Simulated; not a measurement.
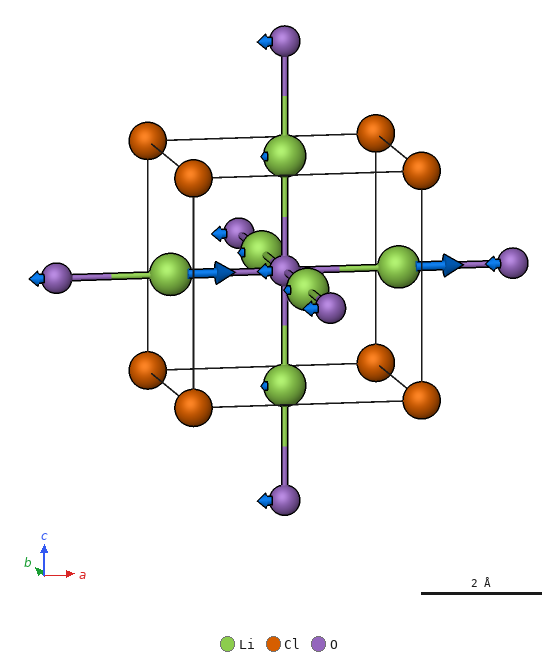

Lattice vibrations of solid Li₃ClO, space group Pm-3m (No. 221), at the zone centre. The optical levels lie at 139 (×3), 217 (×3), 371 (×3), 523 (×3) cm⁻¹. One mode is drawn. The blue arrows are the displacements of the atoms (eigenvector over the root of the mass), of arbitrary overall length and sign. The picture is a ball-and-stick view of the cell of the calculation, seen slightly off an axis. Only the shorter bonds are drawn.

Method: DFT PBE, scalar-relativistic, plane waves, PAW. Settings: plane-wave cutoff 420 eV; k-point mesh 6 × 6 × 6; occupations gaussian; smearing width 0.05 eV; no spin polarisation.

Frequencies are those without the non-analytic (LO–TO) term.

**Which of these frequencies is the drawn mode's?**

The level at 523 cm⁻¹. This is the T₁u mode (triply degenerate; one member of the set is drawn), the highest optical level, infrared-active by symmetry. The Cl atoms hardly move; all motion is along a; it stretches the shortest Li–O bonds (1.94 Å); the kinetic energy is shared as Li 81 %, O 19 %.

The PBE phonon run behind this took 7.4 s of wall time on 2 threads of Arm Neoverse V1, with a peak memory of 0.38 GiB. Command: `dft run input.yaml --threads 2 --pin off --max-ram 5120MiB --backend cpu --events-out ev --progress --plain --runs-dir out`. The host was shared, so the time is rough. The program was a development build.
